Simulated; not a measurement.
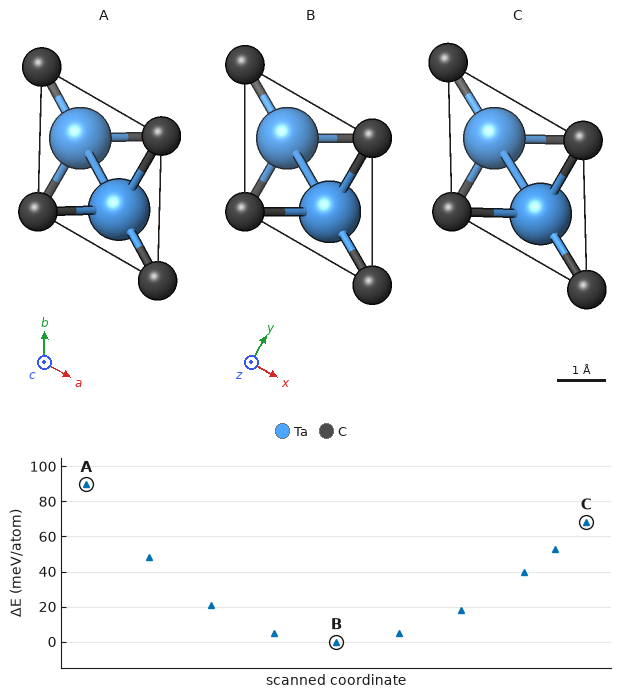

A scan of solid Ta2C (P-3m1) along one coordinate. x, y and z are the Cartesian axes of the input. The picture is a ball-and-stick view of the cell of the calculation, seen along the c axis.

The calculation used DFT PBEsol, scalar-relativistic, plane waves, PAW. (plane-wave cutoff 420 eV; k-point mesh 18 × 18 × 10; occupations gaussian; smearing width 0.15 eV; no spin polarisation). Energies (free energies at the smearing named) are counted from the relaxed crystal.

Q: What is being scanned?

A: The cell is strained along x alone, with the atoms kept at their fractional coordinates. In the frames the strain is −0.06 (A), 0.00 (B), 0.06 (C). The lowest computed point lies at the strain 0.00 (0.0 meV/atom). At the ends of the scan the energy is 89.7 meV/atom (−0.06) and 68.3 meV/atom (0.06). The curvature at zero strain, (1/V) d²E/dε², is about 510 GPa; it is C₁₁ with clamped ions. The distortion takes the space group from P-3m1 to C2/m. At the strain −0.06 the cell of the drawing goes a 3.095 → 2.910 Å, b 3.095 → 3.050 Å, γ 120.0° → 118.5°.

Cost: 10 of the runs behind this (PBEsol single point; inputs of 3 atoms) took 1.7 to 26 s of wall time each (median 19 s), on 1 to 2 threads of AMD EPYC 9R45 (Zen 5) or Intel Xeon Platinum 8488C (Sapphire Rapids). The hosts were shared, so the times are rough. The program was a development build.
